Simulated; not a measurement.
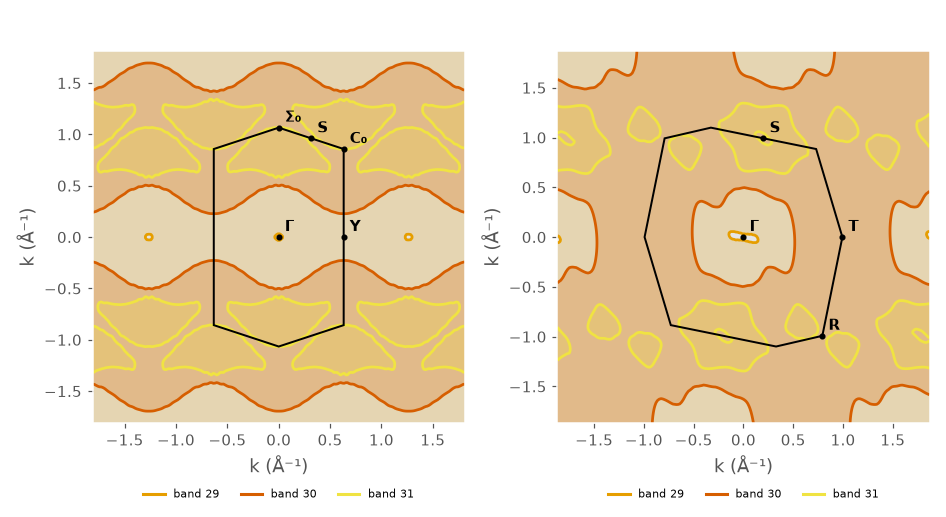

ZrNi in space group Cmcm: cuts through the Fermi surface in the plane through Γ, Y and S and the plane through Γ, T and S, filled states shaded.

The calculation used DFT PBE, scalar-relativistic, plane waves, PAW; levels and slopes on a dense k mesh at the converged density. Started with collinear moments, which vanished: the result is non-magnetic and both spins have the same bands. k mesh for the levels: 20×20×16. The geometry was not relaxed.

**At which labelled points is each band filled?**

```
   band             Γ       Y       T       S       R
band 29  at the level  filled  filled  filled  filled
band 30         empty   empty  filled  filled  filled
band 31         empty   empty   empty   empty   empty
```

**What are the full three-dimensional sheets?**

Band 29: one hole pocket centred at Γ (0.28 % of the zone); mean Fermi speed 2.6 × 10⁵ m/s.
Band 30: one open hole tube parallel to Γ–Y; mean Fermi speed 3.6 × 10⁵ m/s; weight Zr (52 %) and Ni (48 %).
Band 31: one open electron tube parallel to Γ–Y; weight Zr (52 %) and Ni (48 %).
Weights are shares of the states' density in the atoms' Voronoi cells.

Spin-orbit coupling is left out; with Zr it can split, shift or remove sheets. The mesh is coarse (steps of 0.10 Å⁻¹). Necks and pockets thinner than about two mesh steps aren't resolved, so separate pockets may in truth be joined.

Time and hardware: the run behind this (4 atoms in its input) took 5 min of wall time on one thread of Arm Neoverse V2, with a peak memory of 2 GiB. Launch command: `dft run input.yaml --threads 1 --pin off --max-ram 3072MiB --backend cpu --events-out ev --progress --plain --runs-dir out`. The host was shared, and the program was a development build.
